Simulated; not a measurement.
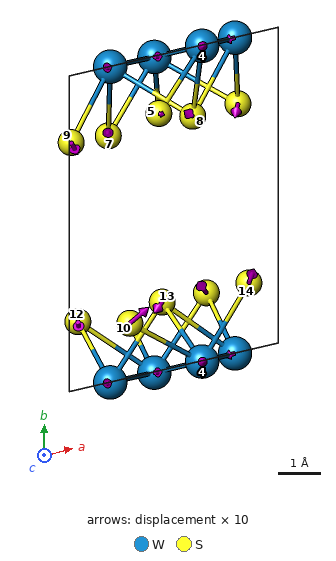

A relaxation of a defect cell of composition W2S5 (cell charge −1) (coarse preliminary run). The starting structure is drawn; purple arrows show the displacements, 10 times their true length.

A ball-and-stick model of the cell of the calculation, seen along the c axis.

Case: W vacancy (site a), charge -1, atoms relaxed at the host's cell.

Method: DFT PBE, scalar-relativistic, plane waves, PAW.

The input:
```yaml
crystal:
  lattice:
    - [4.7816210048, -2.7606701743, 0.0]
    - [1.5938736683, -0.9202233914, -7.4744489262]
    - [6.375494673, 5.5213403485, 0.0]
  atoms:
    - { symbol: W, position: [0.4070704928, 0.9974315817, 0.2282535904] }
    - { symbol: W, position: [0.7927002285, 0.9989890138, 0.4032165672] }
    - { symbol: W, position: [0.1959167957, 0.9989890138, 0.5967834328] }
    - { symbol: W, position: [0.6353240832, 0.9974315817, 0.7717464096] }
    - { symbol: S, position: [0.428524839, 0.8149659029, 1.0], spin: 0.167 }
    - { symbol: S, position: [0.8067114157, 0.7875392517, 0.2023044778], spin: 0.167 }
    - { symbol: S, position: [0.186526892, 0.7813742224, 0.4040560219] }
    - { symbol: S, position: [0.5905829139, 0.7813742224, 0.5959439781] }
    - { symbol: S, position: [0.0090158935, 0.7875392517, 0.7976955222], spin: 0.167 }
    - { symbol: S, position: [0.2897564079, 0.1719247174, 1.0], spin: 0.167 }
    - { symbol: S, position: [0.6558127797, 0.211835966, 0.2034923406], spin: 0.167 }
    - { symbol: S, position: [0.0410341891, 0.2151508279, 0.4035063102] }
    - { symbol: S, position: [0.4445404994, 0.2151508279, 0.5964936898] }
    - { symbol: S, position: [0.8593051204, 0.211835966, 0.7965076594], spin: 0.167 }
  host:
    lattice:
      - [1.5938736683, 0.9202233914, 7.4744489262]
      - [-1.5938736683, 0.9202233914, 7.4744489262]
      - [0.0, -1.8404467828, 7.4744489262]
    atoms:
      - { symbol: W, position: [0.0006774492, 0.0006774492, 0.0006774492] }
      - { symbol: S, position: [0.4040742748, 0.4040742748, 0.4040742748] }
      - { symbol: S, position: [0.263948276, 0.263948276, 0.263948276] }
total_charge: -1
basis:
  ecutwfc: 420
  xc_grid: 2
kpoints:
  mp_grid: { grid: [1, 1, 1], shift: [0.0, 0.0, 0.0] }
hamiltonian:
  xc: pbe
scf:
  occupations: { method: gaussian, width: 0.01 }
output:
  forces: true
  stress: false
  eigenvalues: true
  populations: true
  charged_corrections:
    defect_position: [0.00067745, 0.99796765, 1.0]
    epsilon: [[11.5894, 0.0, 0.0], [0.0, 11.5894, 0.0], [0.0, 0.0, 3.2073]]
magnetization:
  spin_polarized: true
relax:
  adjacent_minimum: "off"
  f_tol: 0.025
  max_steps: 45
```

Command:
```bash
dft run input.yaml --threads 4 --pin off --max-ram 10240MiB --backend cpu --events-out ev --progress --plain --runs-dir out
```

Atoms of which element are displaced furthest, and by how much?

Sulfur: up to 0.066 Å, against 0.032 Å for tungsten.

Describe the change and its energy.

Over 4 accepted moves (8 points after the start) the energy falls by 77.9 meV per cell of the calculation. Largest force component: 0.39 eV/Å at the start, 0.0078 eV/Å at the end. The line search rejected the trial steps at points 1, 3, 5 of the run, counted from 0. 1 step only repeated the SCF at the same geometry. The largest move is that of S10, 0.066 Å along [2 1 0]. Largest moves by element: S 0.066 Å, W 0.032 Å. The cell doesn't change. Among the contacts that change: W1–W2 3.223 → 3.278 Å, W1–S10 2.434 → 2.413 Å, W2–W3 3.162 → 3.145 Å, W1–S11 2.344 → 2.357 Å.

Limits of the set-up: the periodic images lie only 5.5 Å apart, so the values are limited by the cell's size; the cell is charged, on a uniform background, and energies carry no finite-size correction.

Run time: the PBE relaxation behind this (14 atoms in its input) took 14 s of wall time on 4 threads of Arm Neoverse V2, with a peak memory of 0.52 GiB. The machine was shared, and the program was a development build.
